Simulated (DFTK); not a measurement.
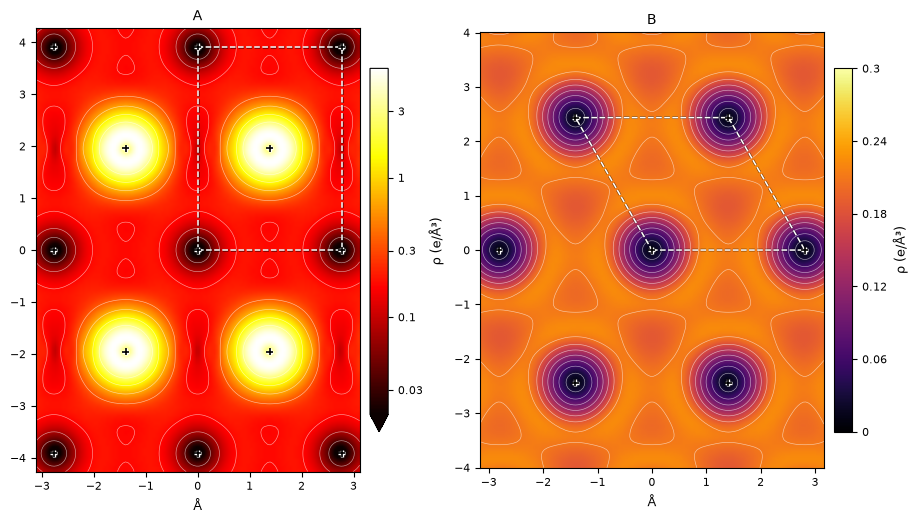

The valence charge density (pseudo) of 2 systems, each on a plane through atoms (crosses mark nuclei in the plane).

All numbers below come from DFTK, Kohn-Sham DFT of a periodic cell, PBE, dojo.nc.sr.PBE.v0_4_1.standard.upf.

System 1: AlO, the (11̄0) plane of the conventional cell. Space group Pm-3m; a generated structure, not necessarily the stable one.

```
Al O
1.0
     2.76919    0.00000    0.00000
     0.00000    2.76919    0.00000
     0.00000    0.00000    2.76919
Al O
1 1
Direct
  0.50000 0.50000 0.50000
  0.00000 0.00000 0.00000
```

System 2: Al, the (001) plane of the conventional cell. Space group P6₃/mmc; a cell that goes back to a database of computed crystals (as listed there, or changed since), not necessarily the ambient phase.

```
Al
1.0
     2.81246    0.00000    0.00000
    -1.40623    2.43566    0.00000
     0.00000    0.00000    4.86685
Al
2
Direct
  0.33333 0.66667 0.25000
  0.66667 0.33333 0.75000
```

**Which map belongs to which system?**

Panel A is system 1, AlO: the plane holds Al and O. Al–O (2.40 Å): ρ is about 0.25 e/Å³ halfway. Panel B is system 2, Al: the plane holds Al. Al–Al (2.81 Å): the density is about 0.21 e/Å³ at the midpoint.

Time and hardware: of two timed runs behind this (PBE single point; inputs of 2 atoms), the shorter took 47 s of wall time and the longer 55 s, on one thread of Intel Xeon 6975P-C (Granite Rapids). Launch command: `julia --threads=1 run.jl`. The hosts were shared with other jobs, which can slow a run.
